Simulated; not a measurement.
System: Ba₂ZnWO₆, space group Fm-3m (No. 225).

Structure:
```yaml
crystal:
  lattice:
    - [0.00000, 4.06321, 4.06321]
    - [4.06321, 0.00000, 4.06321]
    - [4.06321, 4.06321, 0.00000]
  atoms:
    - { symbol: Ba, position: [0.25000, 0.25000, 0.25000] }
    - { symbol: Ba, position: [0.75000, 0.75000, 0.75000] }
    - { symbol: Zn, position: [0.50000, 0.50000, 0.50000] }
    - { symbol: W, position: [0.00000, 0.00000, 0.00000] }
    - { symbol: O, position: [0.76276, 0.23724, 0.23724] }
    - { symbol: O, position: [0.23724, 0.76276, 0.23724] }
    - { symbol: O, position: [0.23724, 0.76276, 0.76276] }
    - { symbol: O, position: [0.76276, 0.23724, 0.76276] }
    - { symbol: O, position: [0.23724, 0.23724, 0.76276] }
    - { symbol: O, position: [0.76276, 0.76276, 0.23724] }
```

Method: Born effective charges by linear response at the zone centre, in units of the proton charge, Cartesian axes of the given cell; DFT, r2SCAN, plane waves, PAW. Level: r2SCAN, no spin polarisation.

periodic directions 3; potentials PAW; wave cutoff 500 eV; k mesh 4×4×4.

What does the calculation give for the mean Born effective charge of each atom? The cases: Ba 1; Ba 2; Zn; W; O 1; O 2; O 3; O 4; O 5; O 6.

The largest in size is that of W, 7.06 e, and the charges add up to 0.00 e. O 1, O 2, O 3, O 4, O 5 and O 6 are equally anisotropic; for O 1: its diagonal components run from −4.14 to −1.90 e.

```tsv
atom	mean Born effective charge (e)	Born charge xx (e)	Born charge zz (e)
Ba 1	2.80	2.804	2.804
Ba 2	2.80	2.804	2.804
Zn	3.20	3.202	3.202
W	7.06	7.063	7.063
O 1	-2.65	-4.139	-1.899
O 2	-2.65	-1.899	-1.899
O 3	-2.65	-4.139	-1.899
O 4	-2.65	-1.899	-1.899
O 5	-2.65	-1.899	-4.139
O 6	-2.65	-1.899	-4.139
```

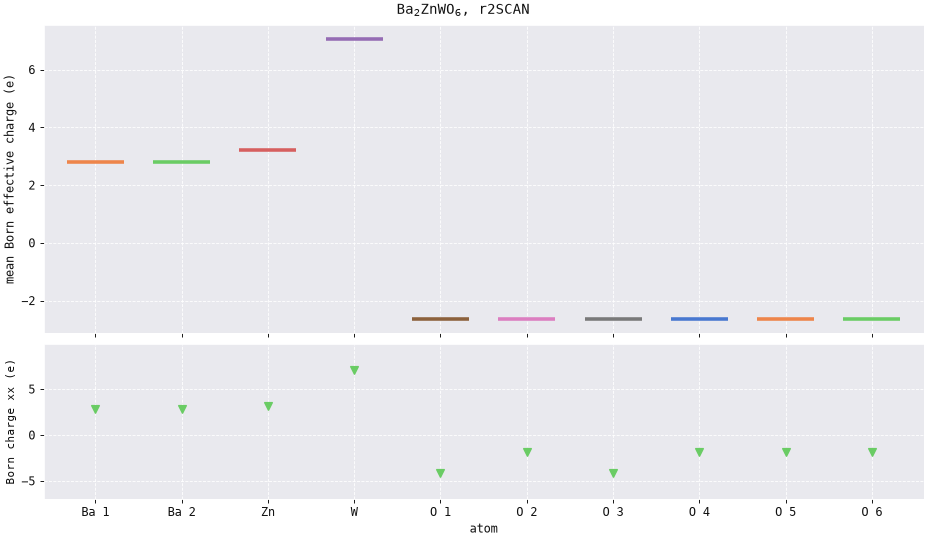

Keep in mind: empty bands loosely converged; reference bands not vouched for.

Time and hardware: the run behind this (10 atoms in its input) needed 42 s on one NVIDIA H100 GPU, with 2 threads of AMD EPYC 7R13 (Zen 3). The host was shared, so the time is rough. The program was a development build.
